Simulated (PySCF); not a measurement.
# A series of single points on PbSe

System: PbSe (Fm-3m, 2 atoms in the cell).
Method: Kohn-Sham DFT of a periodic cell in Gaussian orbitals, PBEsol, DZVP-MOLOPT-SR/GTH-PBE, no spin polarisation (PySCF 2.14.0).

The 7 runs differ only in the geometry, by an even scaling of the cell at fixed fractional positions. The structure derives from an entry of the Crystallography Open Database.

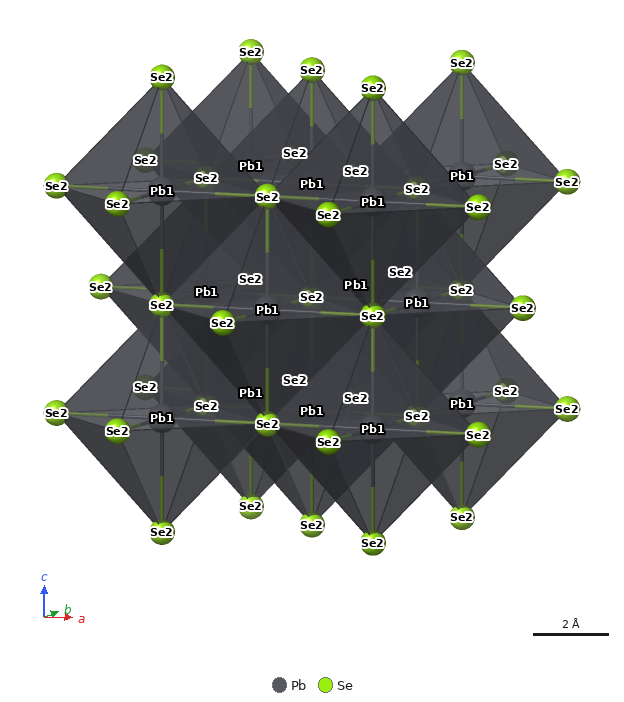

Figure 1. The structure of run 4 (polyhedral view of the cell 4 times as large as that of the calculation, set on its symmetry axes, seen slightly off an axis; polyhedra are completed across the faces of the cell; atoms are numbered from 1 in the order of the input). An atom can appear more than once, as a periodic image.

### Input file of run 4
```python
import json
import numpy as np
from pyscf.pbc import gto, scf, dft, df

cell = gto.Cell()
cell.basis = {'Pb': 'DZVP-MOLOPT-SR-GTH-q4', 'Se': 'DZVP-MOLOPT-SR-GTH-q6'}
cell.pseudo = {'Pb': 'GTH-PBE-q4', 'Se': 'GTH-PBE-q6'}
cell.fromfile('PbSe.xyz')
cell.ke_cutoff = 58  # hartree
cell.exp_to_discard = 0.02
cell.precision = 1e-08
cell.space_group_symmetry = True
cell.symmorphic = False
cell.max_memory = 5880  # MB
cell.verbose = 4
cell.build()

res = {}
kpts = cell.make_kpts([6, 6, 6], space_group_symmetry=True, time_reversal_symmetry=True)
cell.space_group_symmetry = False  # the mesh holds the operations; no search on the supercells of the integral code
mf = dft.KRKS(cell, kpts, xc='pbesol')
mf = mf.multigrid_numint()
mf = mf.smearing(sigma=0.00183747, method='fermi')  # hartree
mf.conv_tol = 1e-07
mf.max_cycle = 60

mf.kernel()
res.update(converged=bool(mf.converged), e_tot=mf.e_tot, nelec=cell.nelectron, nao=cell.nao, mesh=list(map(int, cell.mesh)), a=cell.lattice_vectors().tolist(), coords=cell.atom_coords().tolist(),
           mo_energy=[np.real(x).tolist() for x in mf.mo_energy], mo_occ=[np.real(x).tolist() for x in mf.mo_occ])
res.update(e_free=mf.e_free, e_zero=mf.e_zero)
res.update(kpts=kpts.kpts_scaled_ibz.tolist(), weights=kpts.weights_ibz.tolist())
res['parts'] = {k: float(np.real(v)) for k, v in mf.scf_summary.items() if np.isscalar(v)}
json.dump(res, open('results.json', 'w'))
if not mf.converged:
    raise SystemExit('SCF not converged')

print('levels (eV)')
for i, kp in enumerate(res['kpts'][:40]):
    print('k %7.4f %7.4f %7.4f  ' % tuple(kp), ' '.join('%.3f' % (x * 27.211386) for x in res['mo_energy'][i][:10]))

mf = mf.to_khf()  # unfold to the whole mesh
kpts = mf.kpts
# Mulliken populations
dm, s = np.asarray(mf.make_rdm1()), np.asarray(mf.get_ovlp())
sites = cell.aoslice_by_atom()[:, 2:]
tot = np.einsum('kij,kji->i', dm, s).real / len(kpts)
res['mulliken'] = [cell.atom_charge(i) - tot[a0:a1].sum() for i, (a0, a1) in enumerate(sites)]
print('Mulliken charges', np.round(res['mulliken'], 5))
res['done'] = True
json.dump(res, open('results.json', 'w'))
```

### File PbSe.xyz of run 4
```
2
Lattice="0.0000000000 3.0606500000 3.0606500000 3.0606500000 0.0000000000 3.0606500000 3.0606500000 3.0606500000 0.0000000000" Properties=species:S:1:pos:R:3 pbc="T T T"
Pb     0.0000000000      0.0000000000      0.0000000000
Se     3.0606500000      3.0606500000      3.0606500000
```

Command:
```bash
OMP_NUM_THREADS=4 python -u run.py > log
```

Lattice vectors (Å) and fractional positions of run 4:
```
   0.000000    3.060650    3.060650
   3.060650    0.000000    3.060650
   3.060650    3.060650    0.000000
Pb  0.000000  0.000000  0.000000
Se  0.500000  0.500000  0.500000
```

Run 5 has the same physical settings and fractional positions; its lattice vectors (Å) are:
```
   0.000000    3.080920    3.080920
   3.080920    0.000000    3.080920
   3.080920    3.080920    0.000000
```

### Results, with one run withheld

| run | volume per atom (Å³) | free energy per atom, from the lowest run given (meV) | gap on the mesh (eV) |
| --- | --- | --- | --- |
| 1 | 26.951 | 29.05 | 0.00 |
| 2 | 27.524 | 14.79 | 0.08 |
| 3 | 28.097 | 5.23 | 0.15 |
| 4 | 28.671 | 0.00 | 0.21 |
| 5 | 29.244 | ? | ? |
| 6 | 29.818 | 0.86 | 0.32 |
| 7 | 30.391 | 6.27 | 0.37 |

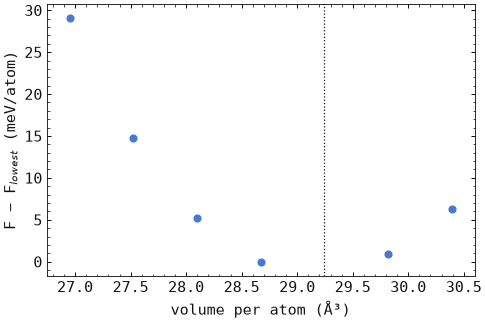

Figure 2. Free energy per atom of the runs given; the dotted line marks run 5.

Estimate the energy of run 5 from the others.

A cubic polynomial in V^(−2/3) (the Birch–Murnaghan form), fitted to the 6 runs given, misses them by at most 0.01 meV per atom. With x = V^(−2/3) − 0.10710 Å⁻², it reads F = 0.90061 + 2919.8 x + 9.351e+05 x² − 3.4195e+05 x³ (meV per atom). At run 5 it gives −1.34 meV per atom, and the run itself gives −1.34. The fit has its minimum at 29.166 Å³ per atom, where V d²F/dV² gives 50.9 GPa: the bulk modulus at this level, since symmetry fixes the shape and the positions. The gap on the mesh goes, without turning, from 0.00 eV in run 1 to 0.37 eV in run 7; run 5 has 0.27 eV. These are gaps of this functional on this mesh, which can miss the band edges; they aren't the measured gap.

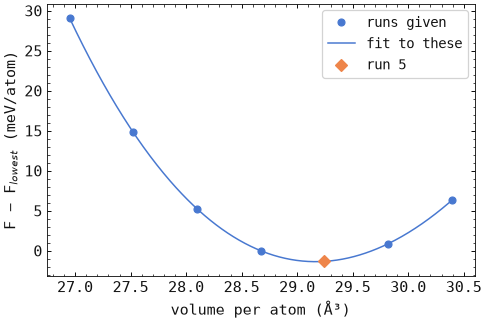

Figure 3. The fit and the withheld run.

### Output, shortened to warnings, some set-up lines, iterations and results (run 5)
```
k-points in IBZ                         weights
[...]
cycle= 1 E= -13.0033222217838  delta_E= -0.128  |g|= 0.52  |ddm|= 8.17
cycle= 2 E= -12.9859417966859  delta_E= 0.0174  |g|= 0.773  |ddm|= 4.84
cycle= 3 E= -13.0157153334668  delta_E= -0.0298  |g|= 0.00554  |ddm|= 3.77
cycle= 4 E= -13.0157158175119  delta_E= -4.84e-07  |g|= 0.000467  |ddm|= 0.028
cycle= 5 E= -13.0157158058765  delta_E= 1.16e-08  |g|= 5.12e-05  |ddm|= 0.00192
    sigma = 0.00183747  Optimized mu = 0.191249731137  entropy = 0.0176918996309
nelec by numeric integration = 10.000000000000002
    Total E(T) = -13.0157158215507  Free energy = -13.0157483298855  E0 = -13.0157320757181
Extra cycle  E= -13.0157158215507  delta_E= -1.57e-08  |g|= 7.65e-05  |ddm|= 0.000402
converged SCF energy = -13.0157158215507
levels (eV)
k  0.0000  0.0000  0.0000   -8.331 -1.216 3.318 3.318 3.318 9.793 9.793 9.793 11.702 11.702
k  0.5000  0.5000  0.0000   -7.111 -2.234 0.135 1.924 1.924 8.673 10.677 10.677 11.072 16.462
k  0.5000  0.5000  0.5000   -7.304 -3.626 3.604 3.604 5.070 5.338 6.743 6.743 13.981 17.640
k  0.6667  0.6667  0.0000   -7.466 -2.414 1.912 2.227 2.227 8.919 9.133 10.191 10.191 15.736
k  0.6667  0.6667  0.3333   -7.114 -3.089 0.833 2.737 3.176 7.761 8.285 10.184 12.269 15.379
k  0.6667  0.6667  0.6667   -7.639 -3.007 3.501 3.501 4.387 6.412 7.315 7.315 12.895 14.483
k  0.8333  0.5000  0.3333   -7.061 -2.714 0.487 1.352 3.477 7.978 9.490 10.578 11.699 15.341
k  0.8333  0.5000  0.5000   -7.169 -2.682 0.801 2.217 2.393 8.839 9.641 10.009 10.594 17.555
k  0.8333  0.6667  0.3333   -7.114 -3.095 1.324 1.542 4.269 6.665 9.364 9.766 13.102 13.351
k  0.8333  0.6667  0.5000   -7.325 -2.916 1.677 2.122 3.779 7.264 8.752 9.479 11.685 16.191
k  0.8333  0.8333 -0.0000   -8.075 -1.866 2.917 2.917 4.284 7.028 9.659 9.659 10.514 13.650
k  0.8333  0.8333  0.1667   -7.682 -2.606 2.752 2.756 3.719 7.027 8.755 8.933 10.827 15.162
k  0.8333  0.8333  0.3333   -7.265 -3.348 2.300 2.993 3.656 6.897 7.787 8.517 12.505 15.793
k  0.8333  0.8333  0.5000   -7.370 -3.227 2.012 3.503 4.396 6.205 7.093 9.049 13.330 14.656
k  0.8333  0.8333  0.6667   -7.837 -2.459 2.445 3.722 4.522 6.569 7.392 9.324 12.529 12.743
k  0.8333  0.8333  0.8333   -8.138 -1.838 3.363 3.363 3.706 8.201 8.701 8.701 11.995 12.436
Mulliken charges [ 0.49218 -0.49218]
```

Notes: Spin–orbit coupling is left out, which matters for Pb.

Cost: 7 timed runs behind this (inputs of 2 atoms) took 14 to 18 s of wall time each (median 16 s), on 4 threads of Intel Xeon 6975P-C (Granite Rapids). The hosts were shared, so the times are rough.
